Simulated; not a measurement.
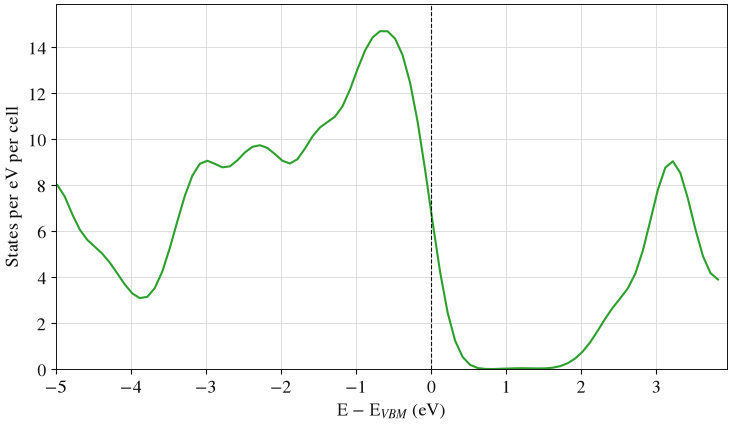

Density of states. Energies are counted from the top of the valence band. The DOS curve is built from the levels of the k mesh with Gaussians 0.55 eV wide, which also blur the band edges; ripples of that width can come from the mesh.

Structure: CdIn₂S₄, space group Fd-3m (No. 227), 14 atoms in the primitive cell, relaxed with r2SCAN; cubic a = 10.918 Å.

PBE, built-in PAW set, no spin polarisation, no spin-orbit coupling, 4×4×4 k mesh, 420 eV cutoff, Fermi-Dirac smearing of 0.02 eV.

Metal or insulator, going by the density of states?

There is a gap; over the k points computed it is 1.20 eV (indirect; the smallest direct gap on the k mesh is 1.31 eV).

Where is the tallest peak of the filled states in the window?

Within the window shown, the tallest peak of the filled states lies 0.7 eV under the valence-band top, at about 15 states per eV and cell.

Spin-orbit coupling is left out, which matters for In. LDA, GGA and most meta-GGA functionals understate gaps.

Timing: the PBE band structure behind this (14 atoms in its input) needed 18 s (wall time) on 4 threads of Arm Neoverse V1. Command: `dft run input.yaml --threads 4 --pin off --max-ram 7372MiB --backend cpu --events-out ev --progress --plain --runs-dir out`. The host was shared, so the time is rough. The program was a development build.
